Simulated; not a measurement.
A series of calculations on SnO

### Relaxation

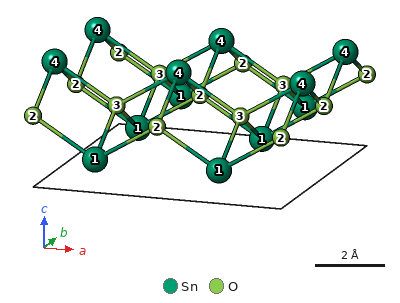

A slab of composition SnO (cut from the P4/nmm phase), before the relaxation. Style: ball-and-stick. Shown: the 2 × 2 repeat of the cell, outlined in the plane, without the vacuum, slightly off an axis.

Case: one layer taken out of the bulk.

Level of theory: DFT PBE+D3(BJ), scalar-relativistic, plane waves, PAW.

Input file:
```yaml
crystal:
  lattice:
    - [3.8370962924, 0.0, 0.0]
    - [0.0, 3.8370962924, 0.0]
    - [0.0, 0.0, 30.6334027116]
  atoms:
    - { symbol: Sn, position: [0.5, 0.0, 0.4621866794] }
    - { symbol: O, position: [0.0, 0.0, 0.5] }
    - { symbol: O, position: [0.5, 0.5, 0.5] }
    - { symbol: Sn, position: [0.0, 0.5, 0.5378133206] }
  periodic: [true, true, false]
basis:
  ecutwfc: 420
kpoints:
  mp_grid: { grid: [6, 6, 1] }
hamiltonian:
  xc: pbe
  dispersion: d3bj
scf:
  occupations: { method: gaussian, width: 0.02 }
output:
  forces: true
  stress: true
  eigenvalues: true
  write_density: true
  write_potential: true
  elf: true
  volumetric_format: npy
relax:
  adjacent_minimum: "off"
  f_tol: 0.005
  max_steps: 80
  cell: { stress_2d_tol: 0.02 }
```

Launched with:
```bash
dft run input.yaml --threads 2 --pin off --max-ram 5120MiB --backend cpu --events-out ev --progress --plain --runs-dir out
```

Question: Predict the outcome.

Answer: The largest moves, 0.024 Å, are those of Sn1 and Sn4. Sn1 goes along the normal (−c). O stays in place. In the plane the drawn cell goes a 7.674 → 7.641 Å (−0.4 %), b 7.674 → 7.641 Å (−0.4 %). Near-neighbour distances that change, for instance: O2–Sn4 2.241 → 2.246 Å. The energy falls by 7.4 meV per cell of the calculation in 4 accepted moves (7 points after the start). The largest force component goes from 0.33 to 0.00023 eV/Å. The line search rejected the trial step at point 1 of the run, counted from 0. At 2 points the geometry stayed and the basis and grid were re-selected for the new cell (energy shift of 1.5 meV per cell of the calculation at most each time). The run took 15 s on 2 threads of AMD EPYC 9R45 (Zen 5), on a shared host, peak memory 0.71 GiB.

Step by step:

```json
{"step": "0", "E − E(0), meV/atom": "0.00", "largest force component, eV/Å": "0.3280", "note": ""}
{"step": "1", "E − E(0), meV/atom": "-0.48", "largest force component, eV/Å": "0.3669", "note": "rejected"}
{"step": "2", "E − E(0), meV/atom": "-2.13", "largest force component, eV/Å": "0.0032", "note": ""}
{"step": "3", "E − E(0), meV/atom": "-2.17", "largest force component, eV/Å": "0.0051", "note": ""}
{"step": "4", "E − E(0), meV/atom": "-2.21", "largest force component, eV/Å": "0.0000", "note": ""}
{"step": "5", "E − E(0), meV/atom": "-1.83", "largest force component, eV/Å": "0.0004", "note": "same geometry, new basis"}
{"step": "6", "E − E(0), meV/atom": "-1.86", "largest force component, eV/Å": "0.0002", "note": ""}
{"step": "7", "E − E(0), meV/atom": "-1.84", "largest force component, eV/Å": "0.0002", "note": "same geometry, new basis"}
```

### Relaxation

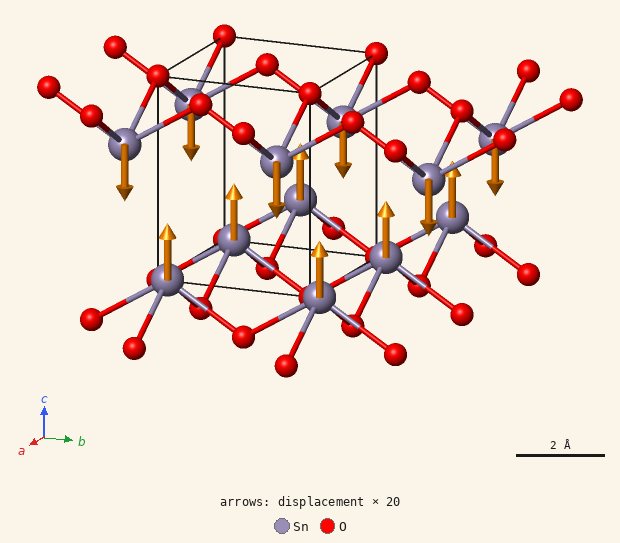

A relaxation of crystalline SnO (set up in P4/nmm). The starting structure is drawn; orange arrows show the displacements (the part carried along by the change of the cell is left out), 20 times their true length.

Style: ball-and-stick. Shown: the cell of the calculation, repeated 2 × 2 × 1 with one cell outlined, slightly off an axis.

Computed with DFT PBEsol+D3(BJ), scalar-relativistic, plane waves, PAW. Settings: plane-wave cutoff 420 eV; k-point mesh 12 × 12 × 10; occupations gaussian; smearing width 0.1 eV; no spin polarisation; cell and atoms relaxed; force threshold 0.005 eV/Å; at most 80 steps.

Q: Atoms of which element are displaced furthest, and by how much?

A: Tin: up to 0.067 Å, against 0.000 Å for oxygen.

Q: Describe the change and its energy.

A: Over 6 accepted moves (8 points after the start) the energy falls by 11.4 meV per atom. Largest force component: 0.061 eV/Å at the start, 0.0011 eV/Å at the end. The pressure goes from −2.09 to −0.01 GPa. At 2 points the geometry stayed and the basis and grid were re-selected for the new cell (energy shift of 2.5 meV per atom at most each time). The largest moves relative to the cell, 0.067 Å, are those of Sn atoms. O stays in place. The drawn cell changes as follows: a = b 3.802 → 3.770 Å (−0.8 %), c 4.836 → 4.563 Å (−5.6 %); the volume changes by −7.2 %. Among the contacts that change: O–Sn 2.224 → 2.211 Å. The space group stays P4/nmm (No. 129). The run took 75 s on 1 thread of Intel(R) Xeon(R) 6975P-C (Granite Rapids) (shared host), peak memory 0.57 GiB.

### Scan

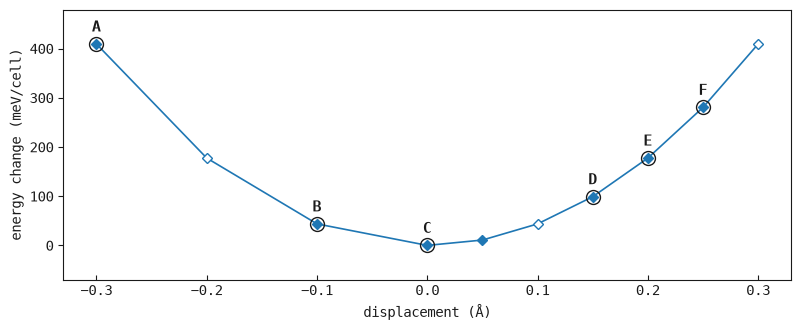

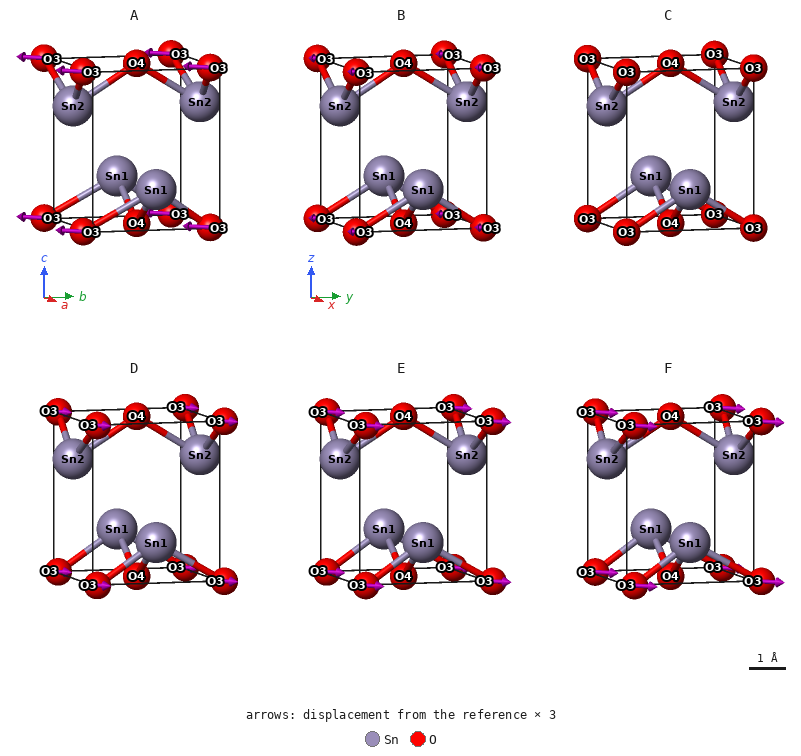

A scan of solid SnO (P4/nmm): O3 (one in each cell of 4 atoms) is moved along Cartesian [1 1 0], all else fixed. The lettered frames are marked on the plot. Hollow markers are points alike by symmetry, not computed again. The picture is a ball-and-stick view of the cell of the calculation, seen slightly off an axis. Purple arrows: displacements from the reference.

All numbers below come from an electronic-structure code, DFT PBEsol+D3(BJ), scalar-relativistic, plane waves, PAW. (plane-wave cutoff 420 eV; k-point mesh 12 × 12 × 10; occupations gaussian; smearing width 0.15 eV; no spin polarisation). Energies (free energies at the smearing named) are counted from the relaxed crystal.

### Describe the profile.

The lowest computed point lies at the displacement 0.00 Å (0 meV/cell). The end points stand at 409 meV/cell (−0.30 Å) and 409 meV/cell (0.30 Å). A fit over the points gives a curvature at zero of about 8.7 eV/Å². The well is symmetric. At the highest point the shortest interatomic distance is 2.04 Å, against 2.21 Å in the reference. The distortion takes the space group from P4/nmm to C2.

### Scan

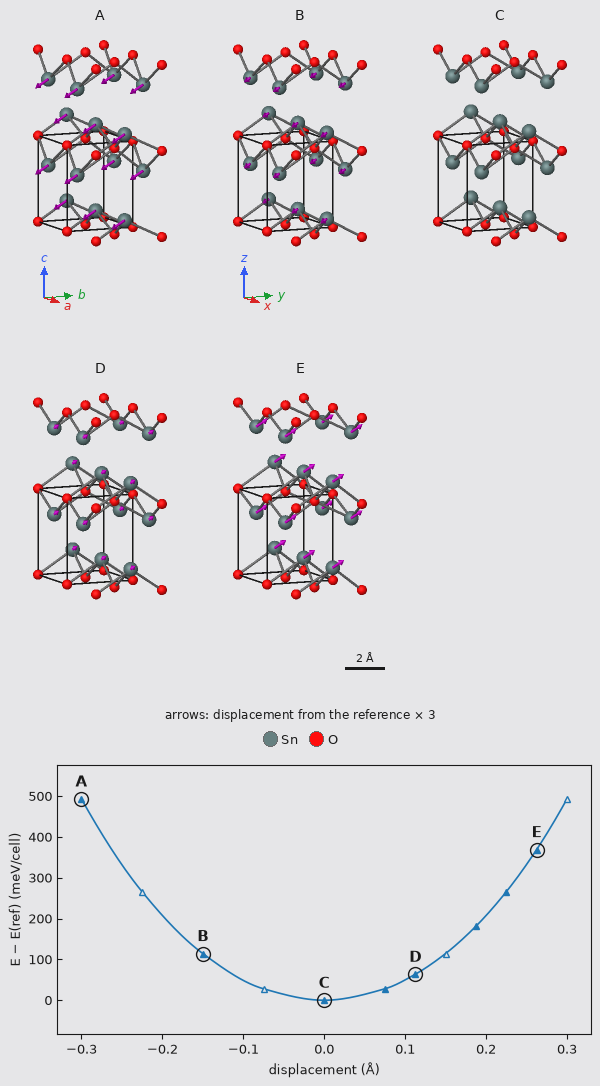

A scan of a crystal of SnO (P4/nmm): the whole Sn sublattice is shifted rigidly, along Cartesian [1 1 1], all else fixed. The lettered frames are marked on the plot. Hollow markers are points alike by symmetry, not computed again. Style: ball-and-stick. Shown: the cell of the calculation, repeated 2 × 1 × 2 with one cell outlined, slightly off an axis. Purple arrows: displacements from the reference.

Computed with DFT PBEsol+D3(BJ), scalar-relativistic, plane waves, PAW. (plane-wave cutoff 420 eV; k-point mesh 12 × 12 × 10; occupations gaussian; smearing width 0.15 eV; no spin polarisation). Energies (free energies at the smearing named) are counted from the relaxed crystal.

Question: Describe the profile.

Answer: Of the computed points the lowest is at the displacement 0.00 Å, 0 meV/cell. The end points stand at 493 meV/cell (−0.30 Å) and 493 meV/cell (0.30 Å). A fit over the points gives a curvature at zero of about 10 eV/Å² per cell. The well is symmetric. At the highest point the shortest interatomic distance is 1.98 Å, against 2.21 Å in the reference. The distortion takes the space group from P4/nmm to Cm.

The computed points:

| displacement (Å) | E − E(ref) (meV/cell) |
| --- | --- |
| −0.3000 | 493 |
| −0.2250 | 266 |
| −0.1500 | 114 |
| −0.0750 | 28 |
| 0.0000 | 0 |
| 0.0750 | 28 |
| 0.1125 | 64 |
| 0.1500 | 114 |
| 0.1875 | 181 |
| 0.2250 | 266 |
| 0.2625 | 369 |
| 0.3000 | 493 |

Points that are alike by symmetry were computed once.
